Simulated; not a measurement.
The input:

```
crystal:
  lattice:
    - [3.0563393499, 0.0, 0.0]
    - [0.0, 3.4225962764, 0.0]
    - [0.0, 0.0, 25.6971877247]
  atoms:
    - { symbol: Ta, position: [0.5, 0.5, 0.2977011409] }
    - { symbol: Ru, position: [0.0, 0.0, 0.3494362875] }
    - { symbol: Ta, position: [0.5, 0.5, 0.4105087548] }
    - { symbol: Ru, position: [0.0, 0.0, 0.4702429935] }
    - { symbol: Ta, position: [0.5, 0.5, 0.5300053453] }
    - { symbol: Ru, position: [0.0, 0.0, 0.5885656587] }
    - { symbol: Ta, position: [0.5, 0.5, 0.6534202246] }
    - { symbol: Ru, position: [0.0, 0.0, 0.7001195946] }
basis:
  ecutwfc: 420
kpoints:
  mp_grid: { grid: [11, 10, 1] }
  band_path:
    path: [[0.5, 0, 0], [0, 0, 0], [0, 0.5, 0], [0.5, 0.5, 0], [0, 0, 0]]
    npoints: 12
hamiltonian:
  xc: pbe
scf:
  occupations: { method: gaussian, width: 0.1 }
  n_extra_bands: 44
output:
  forces: true
  eigenvalues: true
  populations: true
  fatbands: true
  write_density: true
  write_potential: true
  elf: true
  volumetric_format: npy
magnetization:
  noncollinear: true
  spin_orbit: true
efield:
  axis: 3
  dipole_correction: true
  ramp_width: 0.04
```

Run as:
```bash
dft run input.yaml --threads 2 --pin off --max-ram 5120MiB --backend cpu --events-out ev --progress --plain --runs-dir out
```

What does the potential across the slab give for the work function?

The work function is 4.05 eV at the right face and 4.11 eV at the left. The vacuum levels differ by 0.06 eV, so the slab carries a dipole along its normal. The outermost atoms are 10.3 Å apart, which leaves 15.4 Å of vacuum in a cell 25.7 Å high.

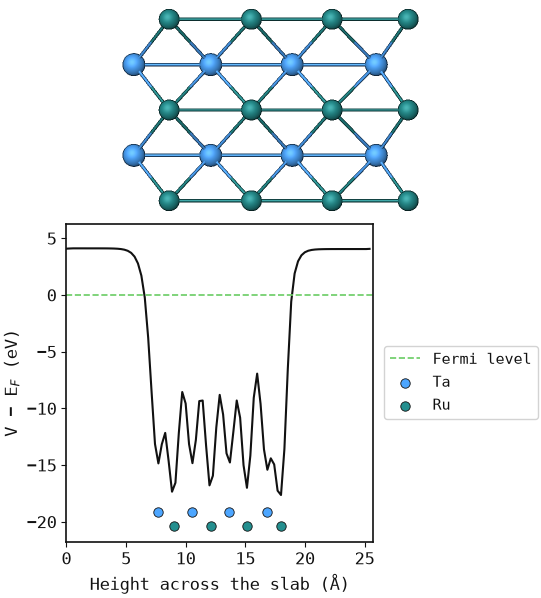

Plane-averaged electrostatic potential energy of an electron across the slab; circles at the bottom mark the heights of the atoms. The structure is drawn too.

Timing: the PBE single point with spin-orbit coupling behind this (8 atoms in its input) needed 34 min of wall time on 2 threads of Arm Neoverse N1, with a peak memory of 3.5 GiB. The host was shared, so the time is rough. The program was a development build.
